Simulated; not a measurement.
Input

```
crystal:
  lattice:
    - [-1.9558767, 1.9558767, 5.41182273]
    - [1.9558767, -1.9558767, 5.41182273]
    - [1.9558767, 1.9558767, -5.41182273]
  atoms:
    - { symbol: B, position: [0.362185, 0.362185, 0.0] }
    - { symbol: B, position: [0.637815, 0.637815, 0.0] }
    - { symbol: C, position: [0.5, 0.5, 0.0] }
    - { symbol: La, position: [0.0, 0.0, 0.0] }
    - { symbol: Pt, position: [0.75, 0.25, 0.5] }
    - { symbol: Pt, position: [0.25, 0.75, 0.5] }
basis:
  ecutwfc: 500
kpoints:
  mp_grid: { grid: [12, 12, 12] }
hamiltonian:
  xc: r2scan
scf:
  occupations: { method: gaussian, width: 0.05 }
output:
  forces: true
  stress: true
  eigenvalues: true
  write_density: true
  write_potential: true
  elf: true
  volumetric_format: npy
relax:
  adjacent_minimum: "off"
  f_tol: 0.005
  max_steps: 80
  cell: { stress_tol: 0.05 }
```

Launched as:

```sh
dft run input.yaml --threads 8 --pin off --max-ram 14336MiB --backend cpu --events-out ev --progress --plain --runs-dir out
```

Below, planes, directions and counts refer to the conventional cell (a = 3.88 Å, b = 3.88 Å, c = 10.76 Å, α = 90.00°, β = 90.00°, γ = 90.00°).

The fields are those of the run's last geometry, not of the input's.

Space group I4/mmm; a cell that goes back to a database of computed crystals (as listed there, or changed since), not necessarily the ambient phase; computed without spin polarisation.

All numbers below come from an electronic-structure code, DFT r2SCAN, scalar-relativistic, plane waves, PAW.

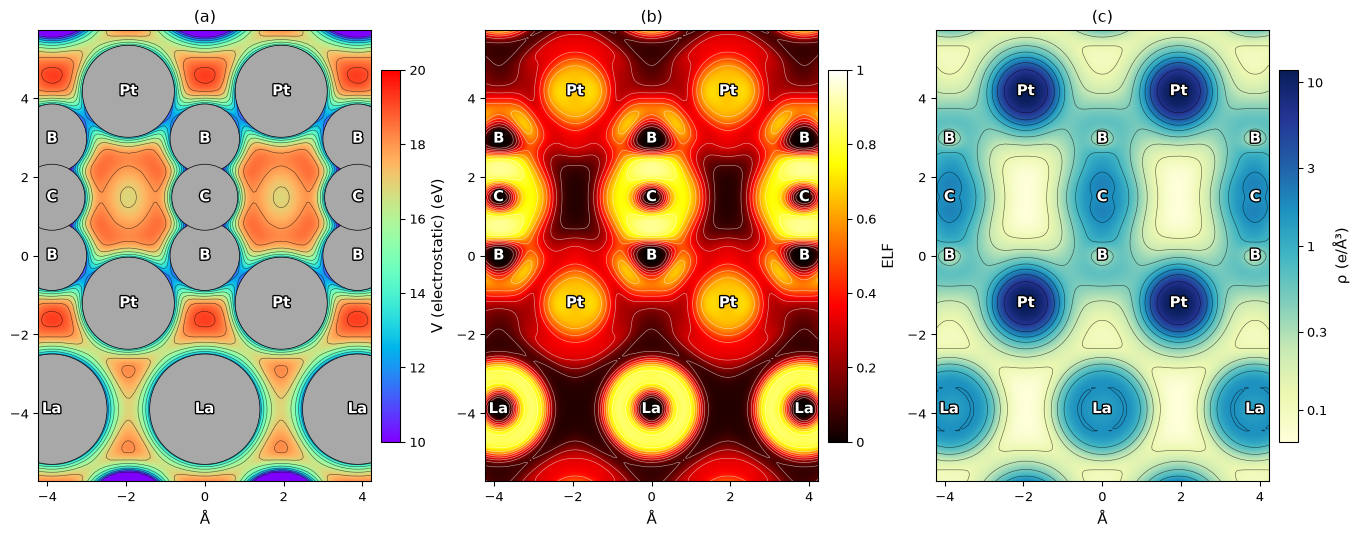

LaB$_{2}$Pt$_{2}$C. (a) electrostatic potential (local pseudopotential plus Hartree) felt by an electron; (b) ELF; (c) valence pseudo-density on the (100) plane of the conventional cell. Grey discs cover the atomic cores in the potential map.

Question: What do the fields say about this system?

Answer:
- Atoms in the plane: B, C, La and Pt.
- B–C (1.48 Å): ρ is about 1.5 e/Å³ halfway; the ELF peaks at about 0.90 between the atoms.
- B–Pt (2.28 Å): ρ is about 0.64 e/Å³ halfway, with its minimum of 0.53 e/Å³ about 0.9 Å from B; the ELF peaks at about 0.65 in the valence shell of B, 0.7 Å from its nucleus, and drops to about 0.35 between the two atoms.
- Between the atoms the lowest density in this plane is 0.06 e/Å³.
- The features right at La and Pt lie inside the PAW spheres, where the map follows smoothed inner orbitals and isn't to be read closely.
- Outside the cores the potential energy rises away from the atoms and is highest about 1.6 Å from the nearest atoms; its zero is arbitrary.

Question: Does the calculation give a band gap?

Answer: It is gapless in this calculation (a metal or semimetal).

Timing: the r2SCAN cell relaxation behind this (6 atoms in its input) took 55 s (wall time) on 8 threads of Arm Neoverse V1, with a peak memory of 1.3 GiB. The host was shared with other jobs. The program was a development build.
